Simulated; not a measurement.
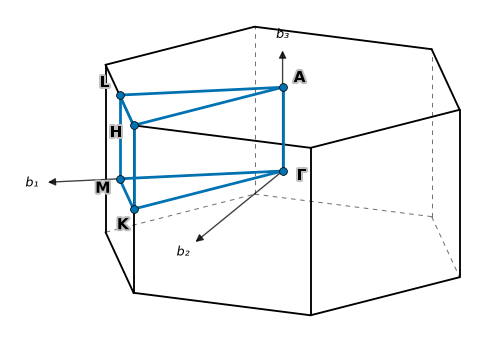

The figure shows the first Brillouin zone with its special points and a band path. Crystal: Ti₂O, the input geometry of an electronic-structure calculation (not necessarily at equilibrium). All values are computed from the atomic coordinates in the standard setting (tolerance 0.002 Å).

Labels and path follow the convention of Hinuma et al. (2017), as computed by seekpath; the arrows show the directions of the reciprocal primitive vectors b₁, b₂, b₃.

### What lattice type do the shape and the labels point to?

A primitive hexagonal lattice (hP; extended symbol hP2). The zone is a hexagonal prism in its combinatorial type: 8 faces (6 with 4 edges, 2 with 6 edges), 18 edges, 12 vertices.

### In which order does the conventional band path visit the special points?

Γ–M–K–Γ–A–L–H–A | L–M | H–K

The run behind this (3 atoms in its input) took 2.6 s of wall time on 2 threads of Intel Xeon Platinum 8488C (Sapphire Rapids), with a peak memory of 0.44 GiB. The host was shared, so the time is rough. The program was a development build.
